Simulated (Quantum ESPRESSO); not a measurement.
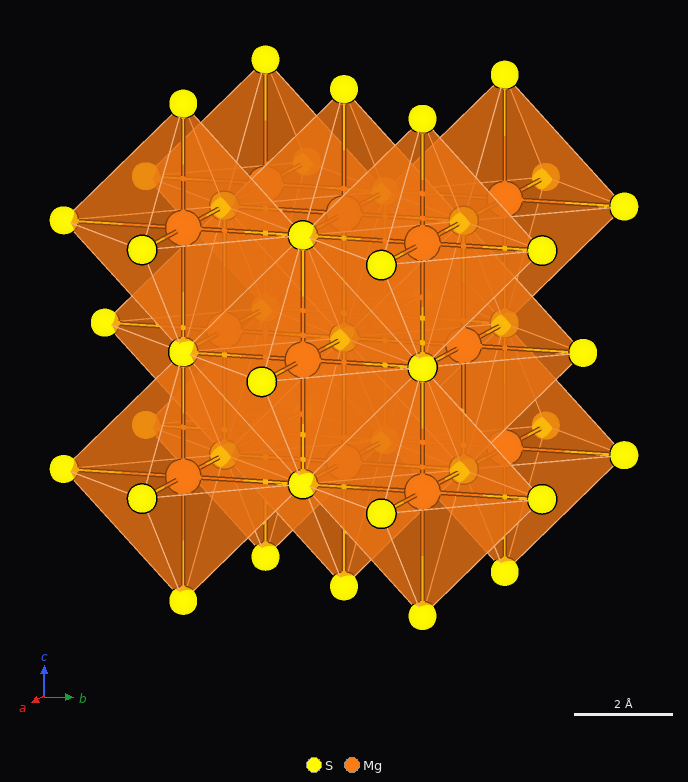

Fig. 1: The input geometry (polyhedral view of the cell 4 times as large as that of the calculation, set on its symmetry axes, seen slightly off an axis; polyhedra are completed across the faces of the cell).

## Run report: MgS, relaxation of cell and atoms

System: MgS (Fm-3m, 2 atoms in the cell).
Method: Kohn-Sham DFT of a periodic cell, PBEsol with D3, GBRV 1.5 PBEsol, no spin polarisation (Quantum ESPRESSO 7.5).

The structure derives from an entry of the Crystallography Open Database.

## Output
```
Step          Energy          fmax
FIRE:    0    -2032.292871        0.208555
FIRE:    1    -2032.294058        0.181954
FIRE:    2    -2032.295800        0.131843
FIRE:    3    -2032.297231        0.064024
FIRE:    4    -2032.297534        0.014120
converged True
cell (A) [ 3.64801  3.64801  3.64801 60.      60.      60.     ]
energy -2032.29753394 eV
forces (eV/A)
[[ 0. -0.  0.]
 [-0.  0. -0.]]
stress (eV/A^3, Voigt)
[-0.00082267 -0.00082267 -0.00082267 -0.         -0.         -0.        ]
Fermi level 7.9190 eV
```

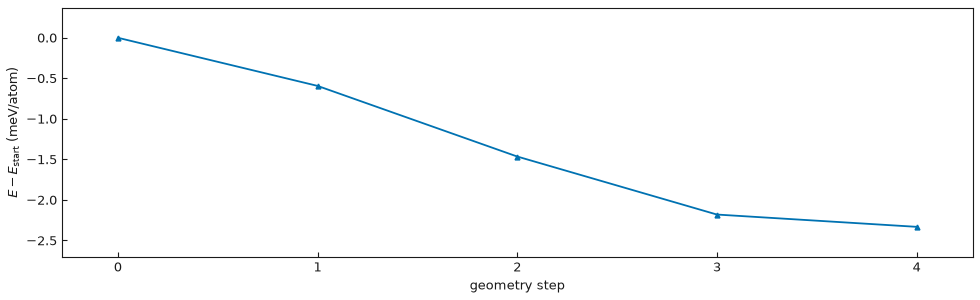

Fig. 2: Progress of the relaxation, step by step (steps are counted from 0).

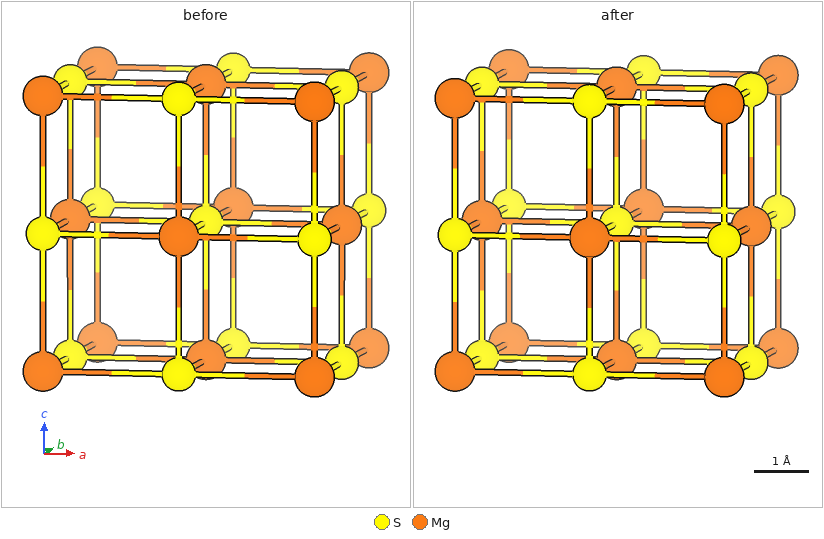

Fig. 3: Before (left) and after (right) the relaxation, at one scale (ball-and-stick view of the cell 4 times as large as that of the calculation, set on its symmetry axes, seen slightly off an axis). Over 4 geometry steps the energy falls by 2.3 meV per atom. All forces vanish by symmetry, so only the cell relaxes. No atom moves by more than 0.005 Å relative to the cell. The volume changes by −2.5 %, with a = b = c 5.203 → 5.159 Å (−0.9 %). Among the contacts that change: S1–Mg2 2.602 → 2.580 Å. The space group stays Fm-3m (No. 225). (Atoms are counted from 1 in the order of the input.)

This output came from the following input.

## Input
```python
import numpy as np
from ase.calculators.espresso import Espresso, EspressoProfile
from ase.io import read

atoms = read('MgS.xyz')

input_data = {
    'control': {'calculation': 'scf', 'prefix': 'pwscf', 'outdir': './tmp', 'tprnfor': True, 'tstress': True, 'disk_io': 'low'},
    'system': {'ecutwfc': 45.0, 'ecutrho': 360.0, 'nbnd': 14, 'occupations': 'smearing', 'smearing': 'fd', 'degauss': 0.00367493, 'vdw_corr': 'grimme-d3', 'dftd3_version': 3},
    'electrons': {'conv_thr': 4e-10, 'electron_maxstep': 120, 'mixing_beta': 0.5},
}
pseudopotentials = {'S': 's_pbesol_v1.4.uspp.F.UPF', 'Mg': 'mg_pbesol_v1.4.uspp.F.UPF'}
profile = EspressoProfile(command='mpirun -n 2 pw.x -nk 2', pseudo_dir='pseudo')
dft = Espresso(profile=profile, input_data=input_data, pseudopotentials=pseudopotentials, kpts=(9, 9, 9), koffset=(0, 0, 0))
atoms.calc = dft

from ase.optimize import FIRE
from ase.filters import FrechetCellFilter
done = FIRE(FrechetCellFilter(atoms), trajectory='opt.traj').run(fmax=0.02, steps=30)
print('converged', done)
print('cell (A)', np.round(atoms.cell.cellpar(), 5))
print(f'energy {atoms.get_potential_energy():.8f} eV')
print('forces (eV/A)')
print(np.round(atoms.get_forces(), 6))
print('stress (eV/A^3, Voigt)')
print(np.round(atoms.get_stress(), 8))
print(f'Fermi level {dft.get_fermi_level():.4f} eV')
```

## File MgS.xyz
```
2
Lattice="0.0000000000 2.6016500000 2.6016500000 2.6016500000 0.0000000000 2.6016500000 2.6016500000 2.6016500000 0.0000000000" Properties=species:S:1:pos:R:3 pbc="T T T"
S      2.6016500000      2.6016500000      2.6016500000
Mg     0.0000000000      0.0000000000      0.0000000000
```

Launched with:
```bash
OMP_NUM_THREADS=1 python run.py
```

## Results in brief

```tsv
quantity	value
outcome	converged
space group (tolerance 0.01 Å)	Fm-3m (225)
electrons treated	16
free energy	−2032.2977 eV
Fermi energy	7.919 eV
gap on the k-point mesh	2.89 eV
pressure	0.13 GPa
final volume	34.33 Å³
largest force (length of the vector) at the end	under 0.001 eV/Å
final cell	a = 3.648 Å, b = 3.648 Å, c = 3.648 Å, α = 60.00°, β = 60.00°, γ = 60.00°
hardware	2 threads of Arm Neoverse V1, 24 GiB of memory available, shared host
wall time	48 s (CPU time 95 s)
peak memory	0.22 GiB
```
